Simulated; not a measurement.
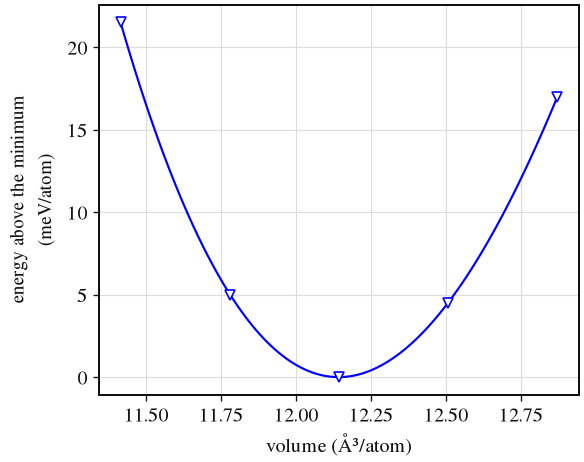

The figure shows the energy above the minimum against volume.

Computed with an electronic-structure code: third-order Birch-Murnaghan fit to density functional energies at scaled volumes of the given relaxed cell, shape and atoms relaxed at each volume; energies count from the fitted minimum; plane waves with PAW datasets, Γ-centred k mesh. Level: r2SCAN, no spin polarisation.

> For which of these solids was it computed?
A. MoWSe₄, P-6m2 (No. 187)
B. ZnCu₂, P-3m1 (No. 164)
C. TiRh₃, Pm-3m (No. 221)

B, ZnCu₂: energy above the minimum from 0.0 meV/atom to 21.5 meV/atom, V0 12.14 Å³/atom, B0 140 GPa. The others give: MoWSe₄, energy above the minimum from 0.0 meV/atom to 6.4 meV/atom, V0 21.74 Å³/atom, B0 18.5 GPa; TiRh₃, energy above the minimum from 0.0 meV/atom to 44.2 meV/atom, V0 13.94 Å³/atom, B0 252 GPa.

For MoWSe₄, limits of the calculation: odd k mesh can miss points on the zone edge; pressure derivative unusual.

Cost: 15 of the runs behind this (inputs of 3 to 6 atoms) needed 23 s to 4.5 min of wall time each (median 2.2 min), on one thread of Arm Neoverse V1 (where recorded). Some hosts were shared, and the program was a development build.
